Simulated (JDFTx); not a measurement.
# Run report: BAs, band-structure run

BAs (F-43m, 2 atoms in the cell), computed with Kohn-Sham DFT of a periodic cell, PBEsol, PseudoDojo-SR-PBEsol-0.4.1-standard, no spin polarisation (JDFTx 1.7.0 (patched build)).

The structure derives from an entry of the Crystallography Open Database.

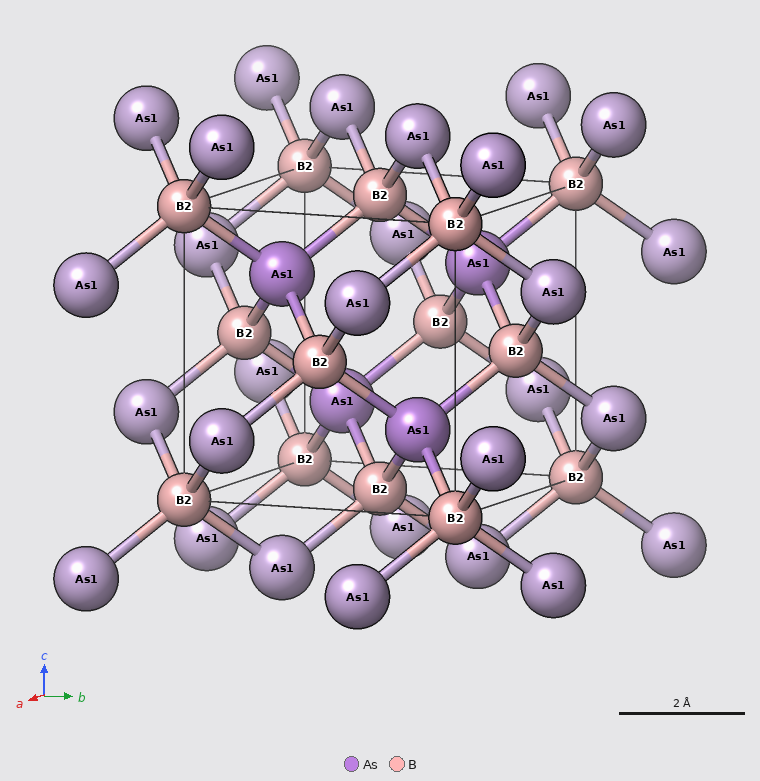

**Figure 1.** The input geometry (ball-and-stick view of the cell 4 times as large as that of the calculation, set on its symmetry axes, seen slightly off an axis; neighbours outside the cell are drawn fainter; atoms are numbered from 1 in the order of the input). Near neighbours in the crystal (not all of them lie inside the picture): As has 4 B at 2.07 Å; B has 4 As at 2.07 Å.

**Results in brief**

- outcome: converged
- space group (tolerance 0.01 Å): F-43m (216)
- electrons treated: 18
- gap on the band path: 1.11 eV
- hardware: 1 thread of Arm Neoverse V2, 24 GiB of memory available, shared host
- wall time: 18 s
- peak memory: 0.11 GiB

**Input**
```
lattice Face-Centered Cubic 9.0272216973
coords-type Lattice
ion As     0.7500000000     0.7500000000     0.7500000000 1
ion B      0.0000000000     0.0000000000     0.0000000000 1

ion-species pseudo/As.upf
ion-species pseudo/B.upf
elec-cutoff 42 336
elec-ex-corr gga-PBEsol
elec-smearing Fermi 0.0018374661
elec-n-bands 15
electronic-minimize nIterations 30 energyDiffThreshold 1e-06
davidson-band-ratio 1.3
forces-output-coords Cartesian
include path.kpoints
symmetries none
fix-electron-density run.$VAR

dump-name bands.$VAR
dump End Ecomponents EigStats BandEigs Kpoints Forces
```

**File path.kpoints**
```
kpoint +0.0000000000 +0.0000000000 +0.0000000000 0.020000000000
kpoint +0.0714285714 +0.0000000000 +0.0714285714 0.020000000000
kpoint +0.1428571429 +0.0000000000 +0.1428571429 0.020000000000
kpoint +0.2142857143 +0.0000000000 +0.2142857143 0.020000000000
kpoint +0.2857142857 +0.0000000000 +0.2857142857 0.020000000000
kpoint +0.3571428571 +0.0000000000 +0.3571428571 0.020000000000
kpoint +0.4285714286 +0.0000000000 +0.4285714286 0.020000000000
kpoint +0.5000000000 +0.0000000000 +0.5000000000 0.020000000000
kpoint +0.5000000000 +0.0833333333 +0.5833333333 0.020000000000
kpoint +0.5000000000 +0.1666666667 +0.6666666667 0.020000000000
kpoint +0.5000000000 +0.2500000000 +0.7500000000 0.020000000000
kpoint +0.4375000000 +0.3125000000 +0.7500000000 0.020000000000
kpoint +0.3750000000 +0.3750000000 +0.7500000000 0.020000000000
kpoint +0.3281250000 +0.3281250000 +0.6562500000 0.020000000000
kpoint +0.2812500000 +0.2812500000 +0.5625000000 0.020000000000
kpoint +0.2343750000 +0.2343750000 +0.4687500000 0.020000000000
kpoint +0.1875000000 +0.1875000000 +0.3750000000 0.020000000000
kpoint +0.1406250000 +0.1406250000 +0.2812500000 0.020000000000
kpoint +0.0937500000 +0.0937500000 +0.1875000000 0.020000000000
kpoint +0.0468750000 +0.0468750000 +0.0937500000 0.020000000000
kpoint +0.0000000000 +0.0000000000 +0.0000000000 0.020000000000
kpoint +0.0833333333 +0.0833333333 +0.0833333333 0.020000000000
kpoint +0.1666666667 +0.1666666667 +0.1666666667 0.020000000000
kpoint +0.2500000000 +0.2500000000 +0.2500000000 0.020000000000
kpoint +0.3333333333 +0.3333333333 +0.3333333333 0.020000000000
kpoint +0.4166666667 +0.4166666667 +0.4166666667 0.020000000000
kpoint +0.5000000000 +0.5000000000 +0.5000000000 0.020000000000
kpoint +0.5250000000 +0.4500000000 +0.5250000000 0.020000000000
kpoint +0.5500000000 +0.4000000000 +0.5500000000 0.020000000000
kpoint +0.5750000000 +0.3500000000 +0.5750000000 0.020000000000
kpoint +0.6000000000 +0.3000000000 +0.6000000000 0.020000000000
kpoint +0.6250000000 +0.2500000000 +0.6250000000 0.020000000000
kpoint +0.5625000000 +0.2500000000 +0.6875000000 0.020000000000
kpoint +0.5000000000 +0.2500000000 +0.7500000000 0.020000000000
kpoint +0.5000000000 +0.2916666667 +0.7083333333 0.020000000000
kpoint +0.5000000000 +0.3333333333 +0.6666666667 0.020000000000
kpoint +0.5000000000 +0.3750000000 +0.6250000000 0.020000000000
kpoint +0.5000000000 +0.4166666667 +0.5833333333 0.020000000000
kpoint +0.5000000000 +0.4583333333 +0.5416666667 0.020000000000
kpoint +0.5000000000 +0.5000000000 +0.5000000000 0.020000000000
kpoint +0.4791666667 +0.4791666667 +0.5416666667 0.020000000000
kpoint +0.4583333333 +0.4583333333 +0.5833333333 0.020000000000
kpoint +0.4375000000 +0.4375000000 +0.6250000000 0.020000000000
kpoint +0.4166666667 +0.4166666667 +0.6666666667 0.020000000000
kpoint +0.3958333333 +0.3958333333 +0.7083333333 0.020000000000
kpoint +0.3750000000 +0.3750000000 +0.7500000000 0.020000000000
kpoint +0.6250000000 +0.2500000000 +0.6250000000 0.020000000000
kpoint +0.5833333333 +0.1666666667 +0.5833333333 0.020000000000
kpoint +0.5416666667 +0.0833333333 +0.5416666667 0.020000000000
kpoint +0.5000000000 +0.0000000000 +0.5000000000 0.020000000000
```

Command:
```bash
jdftx -c 1 -i bands.in -o bands.out
```

**What the program printed**
```
*************** JDFTx 1.7.0 (patched build) ***************

Input parsed successfully to the following command list (including defaults):
[... the input with its defaults ...]

---------- Initializing the Grid ----------
R =
[            0      4.51361      4.51361  ]
[      4.51361            0      4.51361  ]
[      4.51361      4.51361            0  ]
unit cell volume = 183.909
G =
[  -0.696026   0.696026   0.696026  ]
[   0.696026  -0.696026   0.696026  ]
[   0.696026   0.696026  -0.696026  ]
Minimum fftbox size, Smin = [  56  56  56  ]
Chosen fftbox size, S = [  56  56  56  ]

---------- Initializing tighter grid for wavefunction operations ----------
R =
[            0      4.51361      4.51361  ]
[      4.51361            0      4.51361  ]
[      4.51361      4.51361            0  ]
unit cell volume = 183.909
G =
[  -0.696026   0.696026   0.696026  ]
[   0.696026  -0.696026   0.696026  ]
[   0.696026   0.696026  -0.696026  ]
Minimum fftbox size, Smin = [  40  40  40  ]
Chosen fftbox size, S = [  40  40  40  ]

---------- Exchange Correlation functional ----------
Initalized PBEsol GGA exchange.
Initalized PBEsol GGA correlation.

---------- Setting up pseudopotentials ----------
Width of ionic core gaussian charges (only for fluid interactions / plotting) set to 0

Reading pseudopotential file 'pseudo/As.upf':
  'As' pseudopotential, 'PBESOL' functional
  Generated using ONCVPSP code by D. R. Hamann
  15 valence electrons, 3 orbitals, 6 projectors, 1001 radial grid points, with lMax = 2
    3D    l: 2   occupation: 10.0   eigenvalue: -1.493596
    4S    l: 0   occupation:  2.0   eigenvalue: -0.532985
    4P    l: 1   occupation:  3.0   eigenvalue: -0.190970
  Core radius for overlap checks: 1.74 bohrs.

Reading pseudopotential file 'pseudo/B.upf':
  'B' pseudopotential, 'PBESOL' functional
  Generated using ONCVPSP code by D. R. Hamann
  3 valence electrons, 2 orbitals, 4 projectors, 1001 radial grid points, with lMax = 1
    2S    l: 0   occupation:  2.0   eigenvalue: -0.344017
    2P    l: 1   occupation:  1.0   eigenvalue: -0.130657
  Core radius for overlap checks: 1.18 bohrs.

Initialized 2 species with 2 total atoms.

Folded 50 k-points by 1x1x1 to 50 k-points.

---------- Setting up k-points, bands, fillings ----------
No reducable k-points.
Computing the number of bands and number of electrons
Calculating initial fillings.
nElectrons:  18.000000   nBands: 15   nStates: 50

----- Setting up reduced wavefunction bases (one per k-point) -----
average nbasis = 2391.700 , ideal nbasis = 2390.949

---------- Setting up ewald sum ----------
Optimum gaussian width for ewald sums = 2.050004 bohr.
Real space sum over 1331 unit cells with max indices [  5  5  5  ]
Reciprocal space sum over 2197 terms with max indices [  6  6  6  ]

---------- Allocating electronic variables ----------
Reading n from file 'run.n' ... done
Initializing wave functions:  linear combination of atomic orbitals
Note: number of bands (15) exceeds available atomic orbitals (13)

----------- Band structure minimization -------------
Minimization will be done independently for each quantum number.

---- Minimization of quantum number:     0  [ +0.0000000 +0.0000000 +0.0000000 ]  0.040000000 ----
BandDavidson: Iter:   0  Eband: +0.051947330289263
BandDavidson: Iter:   1  Eband: +0.022639932916080  dEband: -2.930740e-02
BandDavidson: Iter:   2  Eband: +0.018447611801540  dEband: -4.192321e-03
BandDavidson: Iter:   3  Eband: +0.017726749718655  dEband: -7.208621e-04
[... 694 lines of inner loops ...]
BandDavidson: Iter:   8  Eband: +0.024801414690427  dEband: -1.151974e-06
BandDavidson: Iter:   9  Eband: +0.024800941197665  dEband: -4.734928e-07
BandDavidson: Converged (dEband<1.000000e-06)
	FillingsUpdate:  mu: +0.435368563  nElectrons: 18.000000

Dumping 'bands.eigStats' ...
	eMin: -0.905637 at state 7 ( [ +0.500000 +0.000000 +0.500000 ] spin 0 )
	HOMO: +0.413660 at state 20 ( [ +0.000000 +0.000000 +0.000000 ] spin 0 )
	mu  : +0.435369
	LUMO: +0.454588 at state 6 ( [ +0.428571 +0.000000 +0.428571 ] spin 0 )
	eMax: +1.043862 at state 7 ( [ +0.500000 +0.000000 +0.500000 ] spin 0 )
	HOMO-LUMO gap: +0.040929
	Optical gap  : +0.119622 at state 20 ( [ +0.000000 +0.000000 +0.000000 ] spin 0 )
Done!
```
